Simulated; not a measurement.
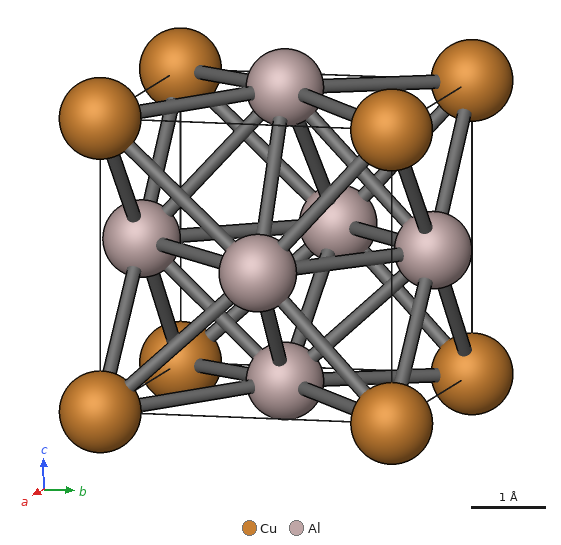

The crystal in a ball-and-stick representation, seen slightly off an axis. The unit cell is drawn as a box.

Al3Cu, a = 4.10 Å, b = 4.09 Å, c = 4.04 Å, α = 89.69°, β = 89.93°, γ = 90.48°.

Computational set-up: DFT PBEsol, scalar-relativistic, plane waves, PAW, 420 eV cutoff, a 10×10×10 mesh of k-points, Gaussian smearing of 0.1 eV, no spin polarisation.

Question: What is the band gap, if any?

Answer: A metal: bands cross the Fermi level.

Question: How far is the cell from zero pressure?

Answer: The computed pressure is -9.4 GPa (stretched: it would shrink).

The cell started as a structure listed in the Materials Project. The cell was then strained or its atoms displaced on purpose. A calculation with the program used it as input.

At this level of theory the cell isn't at rest (stretched, at -9 GPa and force components up to 0.8 eV/Å), so its distances can differ from those at equilibrium, the more so the softer the solid.

Cost: the PBEsol single point behind this (4 atoms in its input) took 29 s (wall time) on one thread (processor not recorded). Command: `dft run input.yaml --threads 1 --pin off --max-ram 1331MiB --backend cpu --events-out ev --progress --plain --runs-dir out`. The program was a development build.
